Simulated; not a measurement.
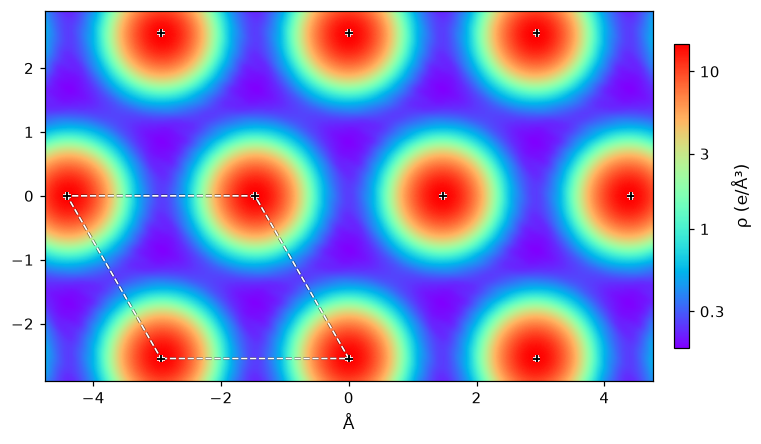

The valence pseudo-density on a plane through atoms (crosses mark nuclei in the plane).

All numbers below come from DFT PBE, scalar-relativistic, plane waves, PAW.

Candidates:
A. Au (interface cell), a = 2.94 Å, b = 2.94 Å, c = 28.75 Å, α = 90.00°, β = 90.00°, γ = 120.00°. 
B. AlNi, a = 2.89 Å, b = 2.89 Å, c = 2.89 Å, α = 90.00°, β = 90.00°, γ = 90.00°. Space group Pm-3m; a cell that goes back to a database of computed crystals (as listed there, or changed since), not necessarily the ambient phase; computed without spin polarisation.
C. Si, a = 5.47 Å, b = 5.47 Å, c = 5.47 Å, α = 90.00°, β = 90.00°, γ = 90.00°. Space group Fd-3m.

Q: Which system is this?

A: Candidate A: Au on the (001) plane of the calculation cell, which holds Au. Au–Au (2.94 Å): the density is about 0.25 e/Å³ at the midpoint.

Timing: 3 timed runs behind this (inputs of 2 to 12 atoms) took 8.6 s to 4.3 min of wall time each, on 1 to 2 threads of Arm Neoverse N1 or Intel Xeon at 2.5 GHz (Skylake/Cascade Lake). The hosts were shared, so the times are rough. The program was a development build.
